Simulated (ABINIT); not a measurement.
System: InAs (space group Fm-3m).

Method: plane-wave DFT, no spin polarisation; energies at scaled volumes of the given cell, shape and fractions fixed, counted from the fit's minimum, third-order Birch-Murnaghan fit (ABINIT 10.8.3). All runs: no spin polarisation.

| setting | value |
| --- | --- |
| occupations | Fermi–Dirac |
| smearing width | 0.05 eV |
| potentials | JTH PAW PBE v2.0 |

Settings that differ: r2SCAN: wave cutoff 707 eV, k mesh 7×7×7; PBEsol: wave cutoff 599 eV, k mesh 8×8×8.

Predict the pressure against volume, with one curve for each functional. The cases: r2SCAN; PBEsol.

The fitted equilibrium volumes, smallest first, are PBEsol 22.621, r2SCAN 22.995 Å³/atom. The fitted bulk moduli, smallest first, are r2SCAN 68.5, PBEsol 70.8 GPa. For r2SCAN, the pressure falls from 1.65 GPa at volume 22.39 Å³/atom to −5.60 GPa at 25.25 Å³/atom, and changes sign near 22.91 Å³/atom. For PBEsol, the pressure falls from 0.70 GPa at volume 22.39 Å³/atom to −6.01 GPa at 25.25 Å³/atom, and changes sign near 22.61 Å³/atom.

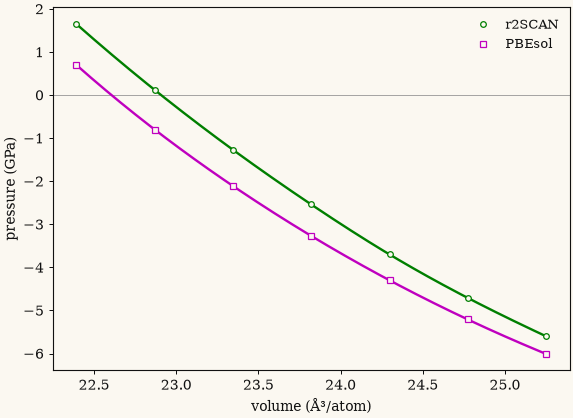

Caveats: pressures at fixed basis lie under the slope of the energies.

Wall-clock times with 2 atoms in the input: PBEsol equation of state, 4.3 min on one thread of Intel Xeon Platinum 8259CL (Skylake/Cascade Lake); r2SCAN equation of state, 7.1 min on one thread of Arm Neoverse V2. Launch command: `abinit run.abi > log 2>&1`. This isn't a like-for-like benchmark. The hosts were shared, so the times are rough.
